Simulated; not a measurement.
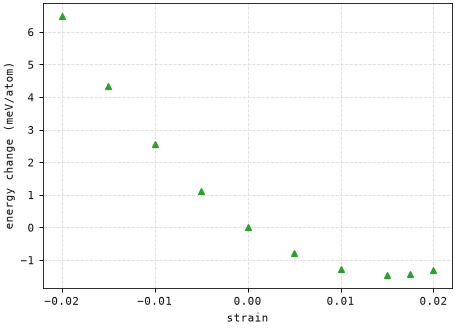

The picture above shows the energy change against strain.

Calculation: homogeneous strain of a crystal along one Voigt pattern with engineering shear, fractional coordinates fixed, by plane-wave density functional theory with PAW datasets, free energies less that of the undisturbed cell, pressure positive in compression; scalar-relativistic. Level: PBE, no spin polarisation.

Question: For which of these solids was it computed?
A. KTaO₃, Pm-3m (No. 221), 12.7 Å³/atom, strain pattern [1, 0, 0, 0, 0, 0]
B. AgCl, Fm-3m (No. 225), 21.3 Å³/atom, strain pattern [0, 1, 0, 0, 0, 0]
C. SrCl₂, Fm-3m (No. 225), 28.2 Å³/atom, strain pattern [0, 1, 0, 0, 0, 0]

Answer: C, SrCl₂: energy change from −1.45 meV/atom to 6.48 meV/atom. The others give: AgCl, energy change from −2.92 meV/atom to 17.18 meV/atom; KTaO₃, energy change from 0 meV/atom to 308 meV/atom.

For AgCl, limits of the calculation: reference crystal is not relaxed.

For KTaO₃, limits of the calculation: reference crystal is not relaxed.

For SrCl₂, limits of the calculation: reference crystal is not relaxed.

Cost: 30 of the runs behind this (PBE single point; inputs of 2 to 5 atoms) took 1.1 to 9.8 s of wall time each (median 2.6 s), on one thread of various Arm Neoverse and Intel Xeon processors. The hosts were shared, so the times are rough. The program was a development build.
